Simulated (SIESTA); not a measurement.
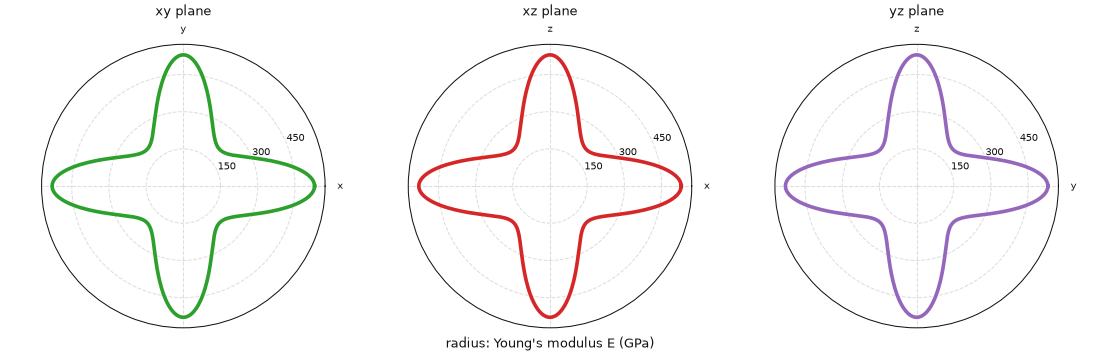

The plot gives the computed Young's modulus as a function of direction in the xy, xz and yz planes.

How it was computed, with SIESTA 5.4.2: DFT in numerical atomic orbitals with pseudopotentials, no spin polarisation; elastic constants in Voigt order on the axes of the given cell. Level: PBEsol.

### For which of these solids was it computed?
A. ZrS, Fm-3m (No. 225), 17.5 Å³/atom
B. MgSe, Fm-3m (No. 225), 20.8 Å³/atom
C. HfO₂, Fm-3m (No. 225), 10.8 Å³/atom

C, HfO₂: E along x, y, z: 529, 529, 529 GPa. The others give: MgSe, E along x, y, z: 124, 124, 124 GPa; ZrS, E along x, y, z: 371, 371, 371 GPa.

For HfO₂, limits of the calculation: mulliken charges of long orbitals; short basis over semicore shells.

For MgSe, limits of the calculation: mulliken charges of long orbitals.

For ZrS, limits of the calculation: mulliken charges of long orbitals.

Time and hardware: 3 timed runs behind this (PBEsol elastic-constant; inputs of 2 to 3 atoms) needed 4.7 to 13 min of wall time each, on one thread of various AMD EPYC, Arm Neoverse and Intel Xeon processors. The hosts were shared, so the times are rough.
